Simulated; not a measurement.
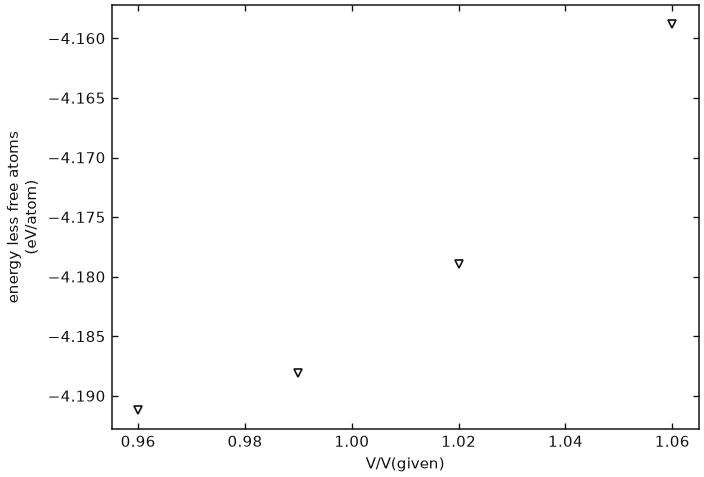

The picture above shows the energy less free atoms against V/V(given) for Ca₂AsI, space group R-3m (No. 166).

Starting cell:
```xyz
4
Lattice="2.1985 1.2693 7.4300 -2.1985 1.2693 7.4300 0.0000 -2.5386 7.4300" Properties=species:S:1:pos:R:3 pbc="T T T"
Ca    0.0000    0.0000    5.1557
Ca    0.0000    0.0000   17.1343
As    0.0000    0.0000   11.1450
I     0.0000    0.0000    0.0000
```

Computed with an electronic-structure code: periodic Kohn-Sham DFT of a crystal at fixed atoms, scaled to the stated factor times the given cell; pressure positive in compression, energy less spherical unpolarised free atoms. Level: PBEsol.

- method: all-electron LAPW
- relativity: scalar
- k mesh: 7×7×7
- occupations: Fermi–Dirac
- smearing width: 0.03 eV
- basis error target: 1 (meV/atom)
- nucleus: Gaussian

V(given) is 31.10 Å³/atom.

From this curve and the settings, what does the calculation give for the pressure at the same points?

The pressure falls from 0.040 GPa at V/V(given) 0.96 to −3.097 GPa at 1.06.

```tsv
V/V(given)	pressure (GPa)
0.96	0.040
0.99	-1.084
1.02	-2.040
1.06	-3.097
```

Keep in mind: no spin-orbit coupling on heavy atoms; the atomic fractions, and in a volume scan the shape, are frozen while scaling, which makes layered, chain and framework solids too stiff.

Timing: 4 timed runs behind this (inputs of 4 atoms) took 37 to 43 s of wall time each, on one thread of Arm Neoverse V2. Launch command: `dft run input.yaml --threads 1 --pin off --max-ram 4096MiB --backend cpu --events-out ev --progress --plain --runs-dir out`. The hosts were shared, and the program was a development build.
